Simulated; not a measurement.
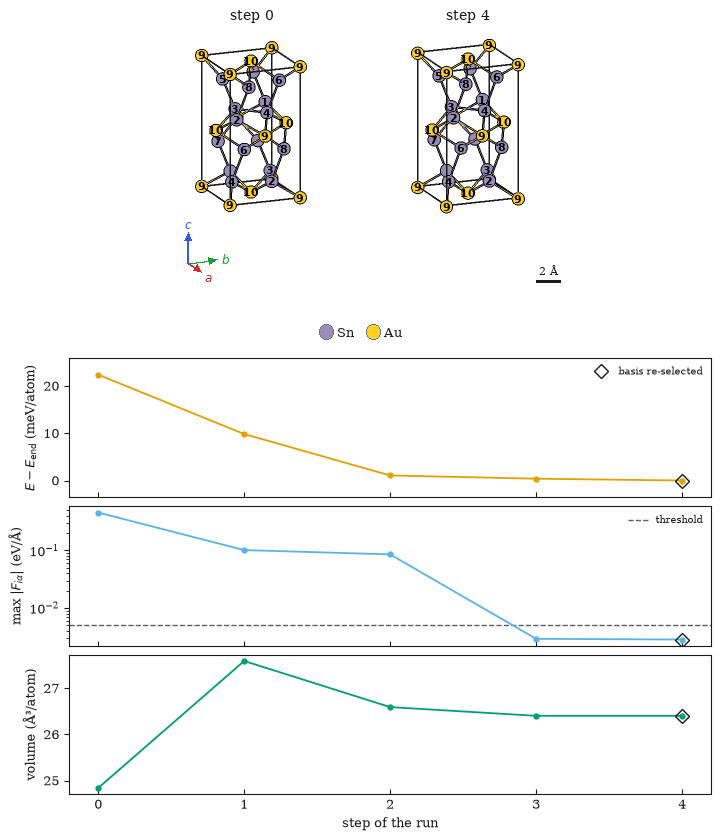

First and last geometry of a relaxation of solid Sn$_{4}$Au (set up in Aea2), with the history of the run. The picture is a ball-and-stick view of the conventional cell (2 times the calculation's cell), seen slightly off an axis. Lengths and directions refer to the drawn axes.

All numbers below come from DFT PBE, scalar-relativistic, plane waves, PAW.

The input:
```yaml
crystal:
  lattice:
    - [6.5124, 0.0, 0.0]
    - [0.0, 3.2581, 5.85325]
    - [0.0, -3.2581, 5.85325]
  atoms:
    - { symbol: Sn, position: [0.1639, 0.4603, 0.7813] }
    - { symbol: Sn, position: [0.8361, 0.7813, 0.4603] }
    - { symbol: Sn, position: [0.3361, 0.9603, 0.2813] }
    - { symbol: Sn, position: [0.6639, 0.2813, 0.9603] }
    - { symbol: Sn, position: [0.3312, 0.0233, 0.6949] }
    - { symbol: Sn, position: [0.6688, 0.6949, 0.0233] }
    - { symbol: Sn, position: [0.1688, 0.5233, 0.1949] }
    - { symbol: Sn, position: [0.8312, 0.1949, 0.5233] }
    - { symbol: Au, position: [0.0, 0.0, 0.0] }
    - { symbol: Au, position: [0.5, 0.5, 0.5] }
basis:
  ecutwfc: 420
kpoints:
  mp_grid: { grid: [6, 6, 6] }
hamiltonian:
  xc: pbe
scf:
  occupations: { method: gaussian, width: 0.1 }
output:
  forces: true
  stress: true
  eigenvalues: true
relax:
  adjacent_minimum: "off"
  f_tol: 0.005
  max_steps: 80
  cell: { stress_tol: 0.05 }
```

Command:
```bash
dft run input.yaml --threads 2 --pin off --max-ram 5120MiB --backend cpu --events-out ev --progress --plain --runs-dir out
```

> Read the history and describe the run.

It converged. Over 3 accepted moves (4 points after the start) the energy falls by 22.4 meV per atom. The largest force component goes from 0.46 to 0.0028 eV/Å. Pressure: 3.95 GPa at the start and −0.02 GPa at the end. At 1 point the geometry stayed and the basis and grid were re-selected for the new cell (energy shift of 0.4 meV per atom at most each time). The largest moves relative to the cell, 0.096 Å, are those of Au9 and Au10. Au10 goes along −c. Largest moves by element: Au 0.096 Å, Sn 0.042 Å. The drawn cell changes as follows: a 6.512 → 6.610 Å (+1.5 %), b 6.516 → 6.660 Å (+2.2 %), c 11.707 → 11.995 Å (+2.5 %); the volume changes by +6.3 %. Among the contacts that change: Sn1–Sn2 2.989 → 3.097 Å, Sn1–Au10 2.808 → 2.913 Å, Sn1–Au9 2.834 → 2.937 Å, Sn1–Sn7 3.015 → 3.104 Å. Among the angles between lasting bonds that change: Au9–Sn7–Au10 103.4° → 106.6°, Au9–Sn1–Au10 109.5° → 106.6°, Sn1–Sn7–Au10 132.0° → 129.4°. The space group (tolerance 0.01 Å) goes from Aea2 (No. 41) to Ccce (No. 68). Cost: 6.1 min on 2 threads of Arm Neoverse V2 (shared host), peak memory 1.1 GiB.
